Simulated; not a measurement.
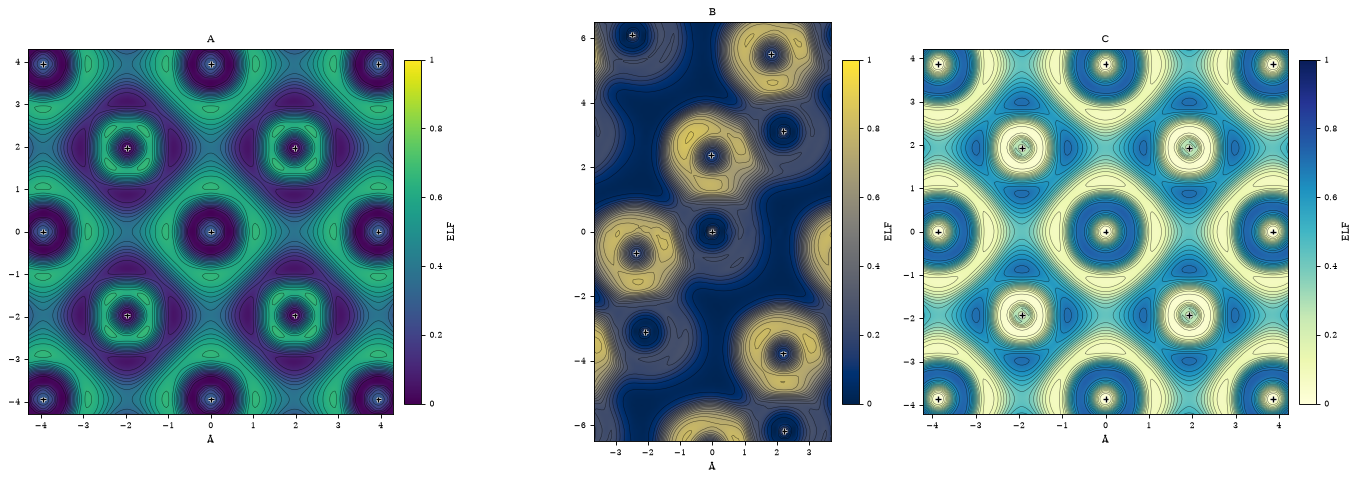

The ELF of 3 systems, each on a plane through atoms (crosses mark nuclei in the plane).

These are results of an electronic-structure code, DFT PBEsol, scalar-relativistic, plane waves, PAW, not measurements.

System 1: ScAl₃, the (001) plane of the conventional cell. Space group I4/mmm; a structure from a database of computed crystals, not necessarily the ambient phase; computed pressure about 11 GPa in this cell.

```
CELL_PARAMETERS angstrom
3.86491 0.00000 0.00000
0.00000 3.86491 0.00000
0.00000 0.00000 8.41517
ATOMIC_POSITIONS crystal
Sc 0.00000 0.00000 0.00000
Sc 0.50000 0.50000 0.50000
Al 0.00000 0.50000 0.25000
Al 0.50000 0.00000 0.75000
Al 0.50000 0.00000 0.25000
Al 0.00000 0.50000 0.75000
Al 0.00000 0.00000 0.50000
Al 0.50000 0.50000 0.00000
```

System 2: TiAl₃ (interface cell), the (001) plane of the calculation cell. Computed pressure about −3 GPa in this cell; computed without spin polarisation.

```xyz
16
Lattice="3.9483 0.0000 0.0000 0.0000 3.9483 0.0000 0.0000 0.0000 16.3721" Properties=species:S:1:pos:R:3 pbc="T T T"
Ti    0.0000    0.0000    0.1082
Al    1.9742    1.9742   16.3708
Al    1.9742    0.0000    2.0465
Al    0.0000    1.9742    2.0465
Ti    0.0000    0.0000    3.9848
Al    1.9742    1.9742    4.0943
Al    1.9742    0.0000    6.1395
Al    0.0000    1.9742    6.1395
Al    0.0000    0.0000    8.1847
Ti    1.9742    1.9742    8.2943
Al    1.9742    0.0000   10.2326
Al    0.0000    1.9742   10.2326
Al    0.0000    0.0000   12.2804
Ti    1.9742    1.9742   12.1709
Al    1.9742    0.0000   14.3256
Al    0.0000    1.9742   14.3256
```

System 3: Ga₇Se₁₂, the (011̄) plane of the conventional cell. Space group P1; a generated structure, not necessarily the stable one; computed without spin polarisation.

```cif
data_structure
_symmetry_space_group_name_H-M 'P 1'
_symmetry_Int_Tables_number 1
_cell_length_a 6.6492
_cell_length_b 8.3635
_cell_length_c 8.6076
_cell_angle_alpha 85.615
_cell_angle_beta 83.115
_cell_angle_gamma 83.817
_cell_volume 471.48
loop_
_atom_site_label
_atom_site_type_symbol
_atom_site_fract_x
_atom_site_fract_y
_atom_site_fract_z
_atom_site_occupancy
Ga1 Ga 0.53958 0.25410 0.74121 1
Ga2 Ga 0.03578 0.75638 0.25316 1
Ga3 Ga 0.26018 0.98995 0.50553 1
Ga4 Ga 0.77767 0.49784 0.00461 1
Ga5 Ga 0.00675 0.41730 0.57587 1
Ga6 Ga 0.24218 0.32712 0.15883 1
Ga7 Ga 0.73575 0.83966 0.67748 1
Se1 Se 0.19702 0.18597 0.70240 1
Se2 Se 0.71491 0.69453 0.19311 1
Se3 Se 0.43833 0.46247 0.93346 1
Se4 Se 0.92286 0.95842 0.44077 1
Se5 Se 0.24529 0.51891 0.36088 1
Se6 Se 0.71802 0.03093 0.87005 1
Se7 Se 0.42930 0.06408 0.23641 1
Se8 Se 0.97335 0.61825 0.77314 1
Se9 Se 0.69458 0.36230 0.49710 1
Se10 Se 0.27435 0.90464 0.07342 1
Se11 Se 0.93364 0.24670 0.09715 1
Se12 Se 0.43719 0.75093 0.60324 1
```

Which map belongs to which system?

Answer. Panel A is system 2, TiAl₃: the plane holds Al and Ti. Ti–Al (2.79 Å): the ELF is about 0.35 at the midpoint. Panel B is system 3, Ga₇Se₁₂: the plane holds Ga and Se. Ga–Se (2.37 Å): the ELF is about 0.70 at the midpoint. Panel C is system 1, ScAl₃: the plane holds Sc and Al. Sc–Al (2.73 Å): the ELF peaks at about 0.60 in the valence shell of Al, 1.0 Å from its nucleus, and is about 0.25 at the midpoint (no localised pair shows between them).

Wall times: PBEsol single point (2 runs, 16 to 19 atoms), 31 s to 2.8 min each on 4 threads; PBEsol cell relaxation (4 atoms), 2.7 min on one thread. They ran on AMD EPYC 7R43 (Zen 3). Launch command of the longest: `dft run input.yaml --threads 4 --pin off --max-ram 9216MiB --backend cpu --events-out ev --progress --plain --runs-dir out`. Each time covers all that its run computed. The hosts were shared with other jobs. The program was a development build.
